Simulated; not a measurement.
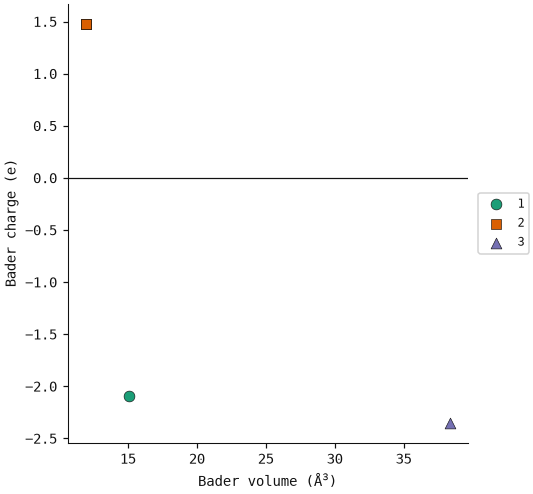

Bader charges of the atoms (positive: electrons lost), against the volumes of their basins.

System: Sc$_{3}$InN, space group Pm-3m (No. 221), 5 atoms in the cell.

DFT r2SCAN, scalar-relativistic, plane waves, PAW, no spin polarisation, 8×8×8 k mesh, 500 eV cutoff, Gaussian smearing of 0.1 eV.

Q: Which number is which element?

A: 1 is N; 2 is Sc; 3 is In. The Bader charges are Sc +1.48 e, N −2.09 e and In −2.35 e.

Run time: the r2SCAN single point behind this (5 atoms in its input) took 81 s (wall time) on one thread of Arm Neoverse V2. The host was shared with other jobs. The program was a development build.
